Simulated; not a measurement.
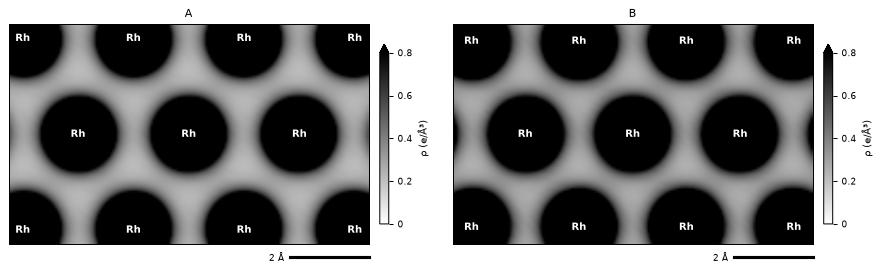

Rh. The valence charge density (pseudo) of two cells that differ in size and shape, on the (001) plane of each (indices in the axes of the calculation cell), at one length scale and on one colour scale: A has 15.4 Å³ an atom and B 13.9.

Space group P6₃/mmc; a cell that goes back to a database of computed crystals (as listed there, or changed since), not necessarily the ambient phase; computed without spin polarisation.

Computed with an electronic-structure code, DFT r2SCAN, scalar-relativistic, plane waves, PAW.

Core electrons are frozen (PAW), and the valence fields are smoothed inside the atomic spheres.

The larger cell:

```
CELL_PARAMETERS angstrom
2.81291 0.00000 0.00000
-1.40645 2.43605 0.00000
0.00000 0.00000 4.49492
ATOMIC_POSITIONS crystal
Rh 0.66667 0.33333 0.75000
Rh 0.33333 0.66667 0.25000
```

The smaller cell: a = 2.731 Å, b = 2.731 Å, c = 4.296 Å, α = 90.00°, β = 90.00°, γ = 120.00°.

What changes from the larger cell to the smaller?

Answer. From the larger cell to the smaller, one Rh–Rh contact goes from 2.81 to 2.73 Å, and the density at its midpoint from 0.29 to 0.34 e/Å³; the pressure goes from −23 to −1.8 GPa.

Of two timed runs behind this (r2SCAN single point; inputs of 2 atoms), the shorter took 13 s of wall time and the longer 16 s, on one thread of Intel Xeon Platinum 8488C (Sapphire Rapids). The hosts were shared with other jobs. The program was a development build.
